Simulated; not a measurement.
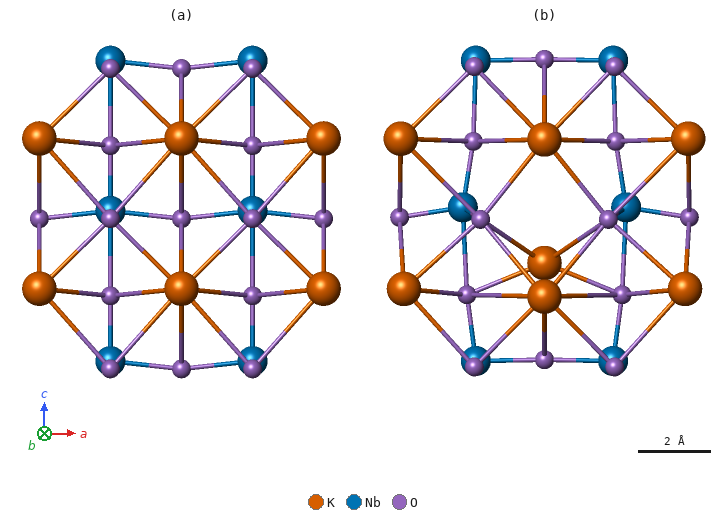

Left: perfect KNbO$_{3}$. Right: the same region with one point defect, after relaxing the atoms in a supercell of 40 sites. Style: ball-and-stick. Shown: the atoms within 5.4 Å of one point, in a slice 4.2 Å thick across the line of sight, along the b axis.

Computed with DFT PBE, scalar-relativistic, plane waves, PAW. Set-up: plane-wave cutoff 420 eV; k-point mesh 2 × 2 × 2; occupations gaussian; smearing width 0.01 eV; collinear spin. The cell is small and the k-mesh coarse, so the numbers are rough. The axes drawn are those of the host's conventional cell.

Question: Which defect is it?

Answer: An oxygen atom is replaced by potassium.

The charge state of the cell is 0.

Question: What does the relaxation do around it?

Answer: In the host the O atom has 2 Nb at 2.01 Å; the K atom ends with 3 O at 2.35 to 2.72 Å, 2 K at 2.64 Å, 2 Nb at 2.78 Å. Of the host's atoms, a potassium atom moves furthest from its site, by 0.52 Å. The K atom itself moves about 1.24 Å from where it was put, the exact value depending on how a shift of the host is counted. Relaxing the atoms from the host's sites lowers the energy by 6.00 eV. At a tolerance of 0.02 Å the relaxed supercell has space group Fmm2.

Wall-clock times with 40 atoms in the input, where recorded: PBE single point, 4.4 s on 4 threads of Intel Xeon 6975P-C (Granite Rapids); PBE relaxation, 14 min on 4 threads of Arm Neoverse V1. Each time covers all that its run computed. The machines were shared, so the times are rough. The program was a development build.
